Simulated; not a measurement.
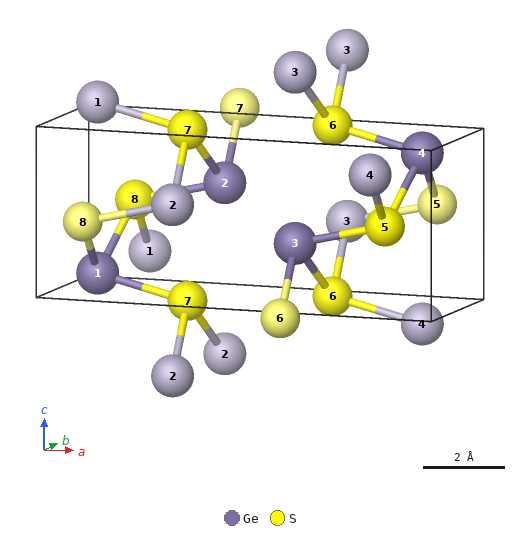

Fig. 1: The structure as given in the input (ball-and-stick view of the cell of the calculation, seen slightly off an axis; neighbours outside the cell are drawn fainter; atoms are numbered from 1 in the order of the input). Near neighbours in the crystal (not all of them lie inside the picture): Ge has 3 S at 2.44 to 2.45 Å; S has 3 Ge at 2.44 to 2.45 Å.

GeS: field-gradient calculation

The run: field-gradient calculation of GeS (Pnma, 8 atoms in the cell). Method and program: DFT, PBE, plane-wave PAW, default files, scalar-relativistic, no spin polarisation.

The structure derives from an entry of the Crystallography Open Database. Figures and captions count atoms from 1; the log counts them from 0 in places.

### The input
```yaml
crystal:
  lattice:
    - [10.481, 0.0, 0.0]
    - [0.0, 3.646, 0.0]
    - [0.0, 0.0, 4.299]
  atoms:
    - { symbol: Ge, position: [0.1221, 0.25, 0.1277] }
    - { symbol: Ge, position: [0.3779, 0.75, 0.6277] }
    - { symbol: Ge, position: [0.6221, 0.25, 0.3723] }
    - { symbol: Ge, position: [0.8779, 0.75, 0.8723] }
    - { symbol: S, position: [0.8495, 0.25, 0.5023] }
    - { symbol: S, position: [0.6505, 0.75, 0.0023] }
    - { symbol: S, position: [0.3495, 0.25, 0.9977] }
    - { symbol: S, position: [0.1505, 0.75, 0.4977] }
kpoints:
  mp_grid: { grid: [3, 9, 8] }
scf:
  occupations: { method: fermi_dirac, width: 0.01 }
hamiltonian:
  xc: pbe
  pseudopotentials: { kind: paw }
output:
  forces: true
  stress: true
  populations: true
  efg:
    quadrupole_moments_barn: { Ge: -0.196, S: -0.0694 }
    contact_densities: true
```

Run on 1 thread of Arm Neoverse V2, 24 GiB of memory available, shared host.

Launched with:
```bash
dft run input.yaml --threads 1 --pin off --max-ram 3072MiB --backend cpu --events-out ev --progress --plain --runs-dir out
```

### What the program printed
```
Engine: dft, aarch64-unknown-linux-gnu
Pseudopotentials: kind: paw
Pseudopotential: Ge, paw, valence charge 14, recommended cutoff 420 eV (normal), Ge.paw
Pseudopotential: S, paw, valence charge 6, recommended cutoff 420 eV (normal), S.paw
Functional definition: PBE
  parameter kappa = 0.804
  parameter beta = 0.06672455060314922
  exchange = pbe_x(kappa = kappa, mu = beta*pi^2/3)
  correlation = pbe_c(beta = beta)
Crystal: 8 atoms, lattice volume = 164.281 Å³
Basis set: ecut = 420 eV, 3225 PW (Γ), exchange–correlation on 144×50×60 points (8 copies of the dense FFT grid, shifted against one another)
Bands: 48, of which v1, the nominal top of the filled ones, is band 40 counted from 1 (39 counted from 0)
Symmetry: 8 space group operations
Space group: Pnma (ITA 62), of the structure as read, at distance tolerance 5.5e-5 Å
k-points: 50 of 216
Non-local potential: Ge, projectors of the file, l = 0: 2, l = 1: 2, l = 2: 3, l = 3: 1
Non-local potential: S, projectors of the file, l = 0: 2, l = 1: 2, l = 2: 2
PAW form: soft (Blöchl's): semilocal exchange-correlation on the pseudo side does not see the compensation charge
PAW one-centre angular grid: Ge, 590 points (default); XC on 64 Gauss nodes
PAW one-centre angular grid: S, 110 points (default); XC on 64 Gauss nodes
Initial density: superposition of atomic densities (neutral atoms: chi_scale 0, normalization atom), corrected by the library's trained network
Initial wavefunctions: pseudopotential atomic-orbital guess
Functional: x = pbe(κ = 0.804, μ = 0.2195149727645171), c = pbe(β = 0.06672455060314922)
SCF iter   1: F=—  HF=-20790.265265 eV  |F-HF|=—  |Δ(HF+E_count)|=         —  Δρ=1.92e-3  dr2=1.02e-2  ethr=1.77e-3  ⟨swp⟩=6.4  Hψ=9203  notcnv=0
preconditioner: auto → Resta (q_TF=auto, 2.420 Å⁻¹)  ε∞=3.0  [insulator: Δε(μ)=1.106 eV  Ē_g=18.218 eV  σ=0.010 eV  W_gap=1.00  n_scr=44 (ndim 8)  ℏωp=25.9 eV  f_vac=0.000  D(μ)=0.00/eV (n_scr^D=0)  ε∞_Penn≈3.0]
SCF iter   2: F=—  HF=-20790.261496 eV  |F-HF|=—  |Δ(HF+E_count)|=   3.77e-3  Δρ=8.01e-4  dr2=1.01e-3  ethr=1.28e-5  ⟨swp⟩=2.5  Hψ=3791  notcnv=0  defer=143
SCF iter   3: F=—  HF=-20790.261802 eV  |F-HF|=—  |Δ(HF+E_count)|=   3.06e-4  Δρ=2.91e-4  dr2=9.97e-5  ethr=1.26e-6  ⟨swp⟩=2.4  Hψ=3746  notcnv=0  defer=143
SCF iter   4: F=—  HF=-20790.262190 eV  |F-HF|=—  |Δ(HF+E_count)|=   3.88e-4  Δρ=8.58e-5  dr2=8.83e-6  ethr=1.25e-7  ⟨swp⟩=2.0  Hψ=4257  notcnv=0  defer=143
SCF iter   5: F=—  HF=-20790.262193 eV  |F-HF|=—  |Δ(HF+E_count)|=   2.61e-6  Δρ=2.37e-5  dr2=7.66e-7  ethr=1.10e-8  ⟨swp⟩=2.0  Hψ=4257  notcnv=0  defer=143
SCF iter   6: F=-20790.262194 eV  HF=-20790.262194 eV  |F-HF|=9.15e-8  |Δ(HF+E_count)|=   5.61e-7  Δρ=7.31e-6  dr2=6.24e-8  ethr=1.25e-10  ⟨swp⟩=8.3  Hψ=9350  notcnv=0
SCF 1 converged in 6 iterations: F = -20790.262194 eV  dr2 = 6.24e-8
  greatest PAW one-centre occupation: 0.998 electrons in one spin orbital (limit 2), on the Ge atom at site 3 (counted from 0), in its partial waves of l = 2
```

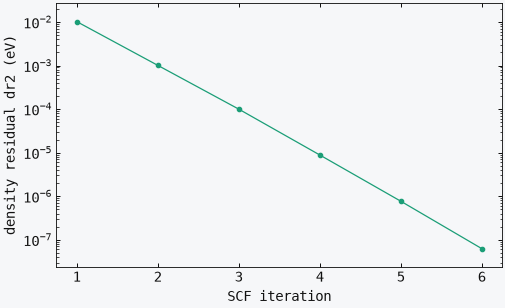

Fig. 2: Convergence of the self-consistent field: density residual dr2 against the SCF iteration. The residual falls at every step.

```
SCF converged after 6 iterations
Free energy (F): -20790.262194 eV
Harris-Foulkes:  -20790.262194 eV  (|F-HF|=9.15e-8)
Internal energy: -20790.262194 eV  (E = F + TS)
E sigma→0 (E₀):  -20790.262194 eV
Fermi energy:    8.130053 eV
--- Per-component energies (eV) ---
  E_band       = -599.412234
  E_kinetic    = 865.533284
  E_local      = -10258.099235  (includes V_loc(G=0)·N_el)
  E_nonlocal   = 1772.338011
  E_hartree    = 4431.844091
  E_xc         = -689.946384
  E_vxc        = -606.274903  (∫ρ·V_xc dr)
  E_paw        = -10461.856767  (= ΣΔE_a)
  E_vpaw       = -1236.597957  (= ΣTr[D̂ρ^β])
  E_aug_tail   = 0.001344  (compensation charges beyond the density's cutoff)
  E_ewald      = -6450.076537
  E_smearing   = -0.000000  (= −TS)
  E_closure    = 0.000000  (closes the sum)
  Σ components = -20790.262194   (vs F -20790.262194, Δ=0.00e0)
--- Forces (eV/Å), atoms counted from 1 ---
  atom   1  Ge    -0.10211492    -0.00000000    -0.11486181
  atom   2  Ge     0.10211492    -0.00000000    -0.11486181
  atom   3  Ge    -0.10211492     0.00000000     0.11486181
  atom   4  Ge     0.10211492     0.00000000     0.11486181
  atom   5  S      0.05302689    -0.00000000    -0.11623280
  atom   6  S     -0.05302689    -0.00000000    -0.11623280
  atom   7  S      0.05302689     0.00000000     0.11623280
  atom   8  S     -0.05302689     0.00000000     0.11623280
  max |Σ_I F_I| component: 1.39e-17 eV/Å
--- Stress (GPa, compression-positive) ---
        2.225098       0.000000      -0.000000
        0.000000       2.596054      -0.000000
       -0.000000      -0.000000       2.487640
  P = ⅓ Tr σ = 2.4363 GPa (24.363 kbar)
--- PAW observables at the nuclei: V_zz in 10²¹ V/m², potentials from the cell's mean, atoms counted from 1 ---
  atom   1  Ge V_zz =    -7.685546   η = 0.3408   by run symmetry: allowed   C_q = +36.4238 MHz
            electrostatic potential = -4320.593354 V   contact ρ = 210298.859846 e/Å³
  atom   2  Ge V_zz =    -7.685546   η = 0.3408   by run symmetry: allowed   C_q = +36.4238 MHz
            electrostatic potential = -4320.593354 V   contact ρ = 210298.859846 e/Å³
  atom   3  Ge V_zz =    -7.685546   η = 0.3408   by run symmetry: allowed   C_q = +36.4238 MHz
            electrostatic potential = -4320.593354 V   contact ρ = 210298.859846 e/Å³
  atom   4  Ge V_zz =    -7.685546   η = 0.3408   by run symmetry: allowed   C_q = +36.4238 MHz
            electrostatic potential = -4320.593354 V   contact ρ = 210298.859846 e/Å³
  atom   5  S  V_zz =    -5.503436   η = 0.0099   by run symmetry: allowed   C_q = +9.2352 MHz
            electrostatic potential = -1633.649016 V   contact ρ = 19770.555302 e/Å³
  atom   6  S  V_zz =    -5.503436   η = 0.0099   by run symmetry: allowed   C_q = +9.2352 MHz
            electrostatic potential = -1633.649016 V   contact ρ = 19770.555302 e/Å³
  atom   7  S  V_zz =    -5.503436   η = 0.0099   by run symmetry: allowed   C_q = +9.2352 MHz
            electrostatic potential = -1633.649016 V   contact ρ = 19770.555302 e/Å³
  atom   8  S  V_zz =    -5.503436   η = 0.0099   by run symmetry: allowed   C_q = +9.2352 MHz
            electrostatic potential = -1633.649016 V   contact ρ = 19770.555302 e/Å³
--- Band table (eV; the first three rows and the last of 50) ---
  k-point 0: bands = ["-16.8355", "-16.8319", "-16.8275", "-16.8252", "-16.8240", "-16.8224", "-16.8219", "-16.8203", "-16.7926", "-16.7923", "-16.7866", "-16.7855", "-16.7849", "-16.7828", "-16.7692", "-16.7651", "-16.7646", "-16.7641", "-16.7598", "-16.7591", "-7.0566", "-6.6725", "-5.4476", "-4.7989", "-0.4690", "0.1553", "1.7741", "2.4419", "2.6903", "3.4926", "3.7569", "3.9925", "4.0727", "4.4541", "5.3541", "5.5038", "5.8992", "6.7181", "6.7253", "7.5658", "8.6942", "10.1417", "10.3472", "10.6165", "10.7255", "10.9682", "11.5270", "12.2845"]
  k-point 1: bands = ["-16.8351", "-16.8317", "-16.8278", "-16.8254", "-16.8242", "-16.8223", "-16.8222", "-16.8204", "-16.7920", "-16.7916", "-16.7865", "-16.7854", "-16.7849", "-16.7830", "-16.7690", "-16.7653", "-16.7646", "-16.7639", "-16.7600", "-16.7595", "-6.9769", "-6.5977", "-5.4502", "-4.8451", "-0.7448", "0.0916", "1.5245", "1.8719", "2.5588", "3.7203", "4.1529", "4.3275", "4.3736", "4.5260", "5.3712", "5.7815", "5.8832", "6.4369", "6.9825", "7.5108", "8.7569", "10.1940", "10.3155", "10.4401", "10.5866", "11.1875", "11.2869", "12.0953"]
  k-point 2: bands = ["-16.8341", "-16.8309", "-16.8285", "-16.8261", "-16.8245", "-16.8229", "-16.8222", "-16.8208", "-16.7904", "-16.7900", "-16.7861", "-16.7854", "-16.7848", "-16.7834", "-16.7686", "-16.7657", "-16.7643", "-16.7634", "-16.7605", "-16.7603", "-6.7474", "-6.3820", "-5.4966", "-5.0031", "-1.1702", "-0.0689", "0.4896", "1.4612", "2.5052", "4.2467", "4.3815", "4.7293", "4.9522", "5.1048", "5.3880", "5.8083", "5.9506", "6.5253", "7.3102", "7.4829", "9.0930", "9.4652", "10.0247", "10.3617", "10.6114", "10.7674", "11.6954", "11.7723"]
  k-point 49: bands = ["-16.8332", "-16.8332", "-16.8322", "-16.8322", "-16.8174", "-16.8174", "-16.8165", "-16.8165", "-16.7907", "-16.7907", "-16.7886", "-16.7886", "-16.7810", "-16.7810", "-16.7777", "-16.7777", "-16.7570", "-16.7570", "-16.7557", "-16.7557", "-5.0957", "-5.0957", "-5.0116", "-5.0116", "-0.5306", "-0.5306", "-0.3125", "-0.3125", "2.4714", "2.4714", "2.9458", "2.9458", "3.3914", "3.3914", "3.8750", "3.8750", "5.8072", "5.8072", "6.2782", "6.2782", "10.3345", "10.3345", "10.7506", "10.7506", "12.3168", "12.3168", "12.5159", "12.5159"]
--- Löwdin populations: 8 sites ---
  site symbol       q [e]
     0     Ge     13.7598
     1     Ge     13.7598
     2     Ge     13.7598
     3     Ge     13.7598
     4      S      6.1661
     5      S      6.1661
     6      S      6.1661
     7      S      6.1661
  spilling = 0.003705 (of n_electrons = 80.000000)
```

### File populations.tsv
```
# site	symbol	l	j	q
# orbitals = lowdin
# n_electrons = 80.000000
# spilling = 0.003705
0	Ge	0_4S	-	1.791253
0	Ge	1_4P	-	1.969663
0	Ge	2_3D	-	9.998900
1	Ge	0_4S	-	1.791253
1	Ge	1_4P	-	1.969663
1	Ge	2_3D	-	9.998900
2	Ge	0_4S	-	1.791253
2	Ge	1_4P	-	1.969663
2	Ge	2_3D	-	9.998900
3	Ge	0_4S	-	1.791253
3	Ge	1_4P	-	1.969663
3	Ge	2_3D	-	9.998900
4	S	0_3S	-	1.731774
4	S	1_3P	-	4.434302
5	S	0_3S	-	1.731774
5	S	1_3P	-	4.434302
6	S	0_3S	-	1.731774
6	S	1_3P	-	4.434302
7	S	0_3S	-	1.731774
7	S	1_3P	-	4.434302
```

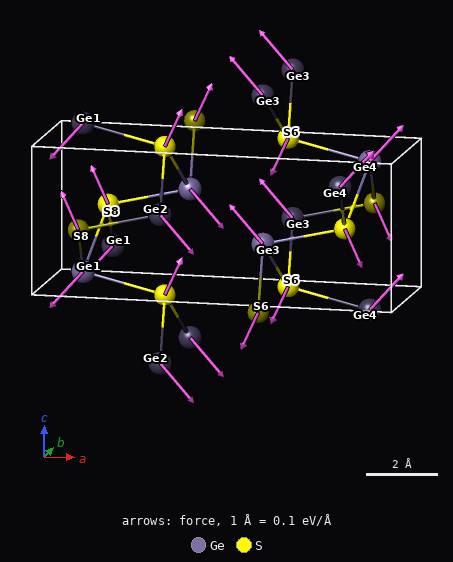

Fig. 3: Forces on the atoms as pink arrows (ball-and-stick view of the cell of the calculation, seen slightly off an axis; neighbours outside the cell are drawn fainter; atoms are numbered from 1 in the order of the input). The largest act on all 4 Ge atoms (0.15 eV/Å); all 4 S atoms (0.13 eV/Å). The geometry is not a stationary point of this energy.

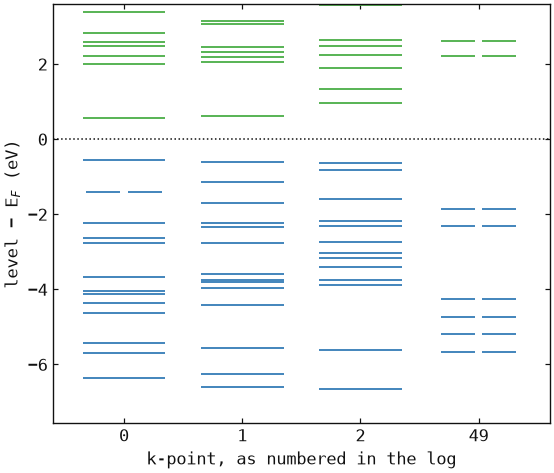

Fig. 4: Kohn–Sham levels near the Fermi level (dotted) at the few k-points that the log prints; levels within 0.02 eV of each other stand side by side. Among these points the highest filled and lowest empty levels are 1.13 eV apart, which is the gap on the mesh.

### Results in brief

```tsv
quantity	value
outcome	converged
space group (tolerance 0.01 Å)	Pnma (62)
electrons treated	80
free energy	−20790.2622 eV
Fermi energy	8.130 eV
gap on the k-point mesh	1.13 eV
pressure	2.44 GPa
field gradient V_zz (10²¹ V/m²)	Ge −7.69, Ge −7.69, Ge −7.69, Ge −7.69, S −5.50, S −5.50, S −5.50, S −5.50
largest force (length of the vector)	0.154 eV/Å
wall time	30 s
peak memory	0.57 GiB
```
